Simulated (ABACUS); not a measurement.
**A series of single points on GaN**

System: GaN (2 atoms in the cell).
Method: Kohn-Sham DFT of a periodic cell, PBEsol, PseudoDojo NC SR 0.4.1 PBEsol standard, no spin polarisation (ABACUS 3.10.1).

The 7 runs differ only in the geometry, by an even scaling of the cell at fixed fractional positions. The structure derives from a Materials Project entry.

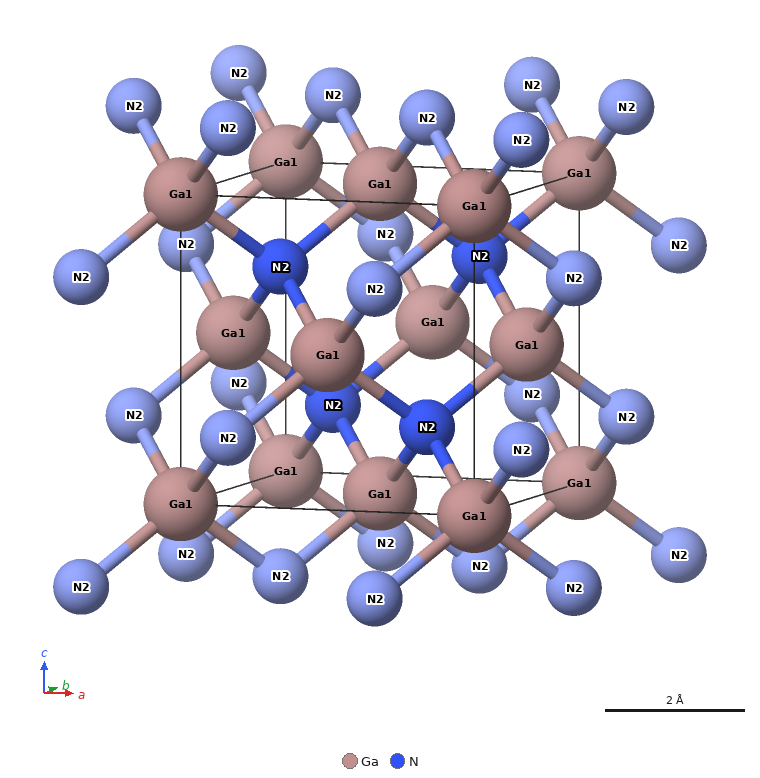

Figure 1. The structure of run 4 (ball-and-stick view of the cell 4 times as large as that of the calculation, set on its symmetry axes, seen slightly off an axis; neighbours outside the cell are drawn fainter; atoms are numbered from 1 in the order of the input). An atom can appear more than once, as a periodic image.

### Input of run 4
```
INPUT_PARAMETERS
suffix              GaN
calculation         scf
basis_type          pw
pseudo_dir          ./
symmetry            1
dft_functional      pbesol
ecutwfc             84
pseudo_rcut         7
nspin               1
nbands              13
ks_solver           dav
smearing_method     fd
smearing_sigma      0.00367493
scf_thr             1e-08
scf_nmax            100
mixing_type         broyden
mixing_beta         0.7
cal_force           1
cal_stress          1
kpar                4
```

### File STRU of run 4
```
ATOMIC_SPECIES
Ga 69.7230 Ga.upf
N 14.0070 N.upf

LATTICE_CONSTANT
1.8897261246

LATTICE_VECTORS
0.0000000000 2.2535006075 2.2535006075
2.2535006075 0.0000000000 2.2535006075
2.2535006075 2.2535006075 0.0000000000

ATOMIC_POSITIONS
Direct

Ga
0.0
1
0.0000000000 0.0000000000 0.0000000000 1 1 1

N
0.0
1
0.2500000000 0.2500000000 0.2500000000 1 1 1
```

### File KPT of run 4
```
K_POINTS
0
Gamma
10 10 10 0 0 0
```

Command:
```bash
OMP_NUM_THREADS=1 mpirun -np 4 abacus > log
```

Lattice vectors (Å) and fractional positions of run 4:
```
   0.000000    2.253501    2.253501
   2.253501    0.000000    2.253501
   2.253501    2.253501    0.000000
Ga  0.000000  0.000000  0.000000
N   0.250000  0.250000  0.250000
```

Run 5 differs from it as follows:
```diff
-0.0000000000 2.2535006075 2.2535006075
-2.2535006075 0.0000000000 2.2535006075
-2.2535006075 2.2535006075 0.0000000000
+0.0000000000 2.2684248875 2.2684248875
+2.2684248875 0.0000000000 2.2684248875
+2.2684248875 2.2684248875 0.0000000000
```

### Results, with one run withheld

| run | volume per atom (Å³) | free energy per atom, from the lowest run given (meV) | pressure (GPa) | gap on the mesh (eV) |
| --- | --- | --- | --- | --- |
| 1 | 10.757 | 22.51 | 12.09 | 2.11 |
| 2 | 10.986 | 8.70 | 7.27 | 1.97 |
| 3 | 11.215 | 1.42 | 2.94 | 1.84 |
| 4 | 11.444 | 0.00 | −0.94 | 1.71 |
| 5 | 11.673 | ? | ? | ? |
| 6 | 11.902 | 12.40 | −7.55 | 1.45 |
| 7 | 12.131 | 25.19 | −10.36 | 1.33 |

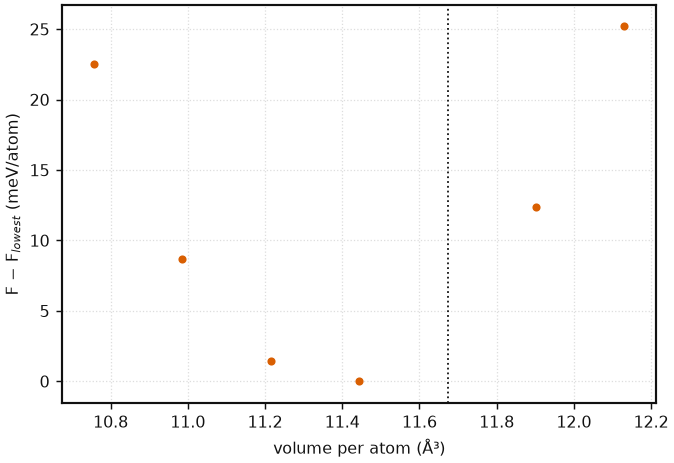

Figure 2. Free energy per atom of the runs given; the dotted line marks run 5.

Estimate the energy of run 5 from the others.

A cubic polynomial in V^(−2/3) (the Birch–Murnaghan form), fitted to the 6 runs given, misses them by under 0.01 meV per atom. With x = V^(−2/3) − 0.19755 Å⁻², it reads F = −0.15878 − 10.005 x + 3.8441e+05 x² + 3.7849e+05 x³ (meV per atom). At run 5 it gives 3.84 meV per atom, and the run itself gives 3.84. The slope of the fit gives a pressure −dF/dV of −4.40 GPa there, and the run prints −4.43 GPa. The fit has its minimum at 11.388 Å³ per atom, where V d²F/dV² gives 188 GPa: the bulk modulus at this level, since symmetry fixes the shape and the positions. The gap on the mesh goes, without turning, from 2.11 eV in run 1 to 1.33 eV in run 7; run 5 has 1.58 eV. These are gaps of this functional on this mesh, which can miss the band edges; they aren't the measured gap.

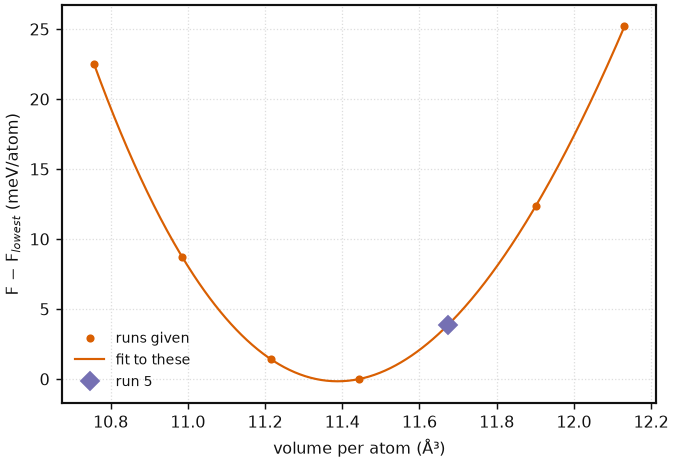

Figure 3. The fit and the withheld run.

### Some lines of the output (run 5)
```
[...]
                             Volume (A^3) = 23.3455
 E_Fermi        0.7086900367         9.6422226155
 E_Fermi        0.8975883233         12.2123156558
 E_Fermi        0.8023760670         10.9168864503
 E_Fermi        0.8059469459         10.9654707504
 E_Fermi        0.8062298547         10.9693199214
 E_Fermi        0.8065227826         10.9733054099
 E_Fermi        0.8064638180         10.9725031561
 E_KS(sigma->0) -173.4599278140      -2360.0433929390
 E_Fermi        0.8064438499         10.9722314753
 final etot is -2360.0433929 eV
 EFERMI = 10.972231475 eV
 TOTAL-PRESSURE: -44.250380 KBAR
 !FINAL_ETOT_IS -2360.0433929395735504 eV
```

Timing: 7 timed runs behind this (PBEsol equation of state; inputs of 2 atoms) took 3.9 to 4.5 s of wall time each (median 4.2 s), on 4 MPI ranks of Intel Xeon 6975P-C (Granite Rapids). The hosts were shared, so the times are rough.
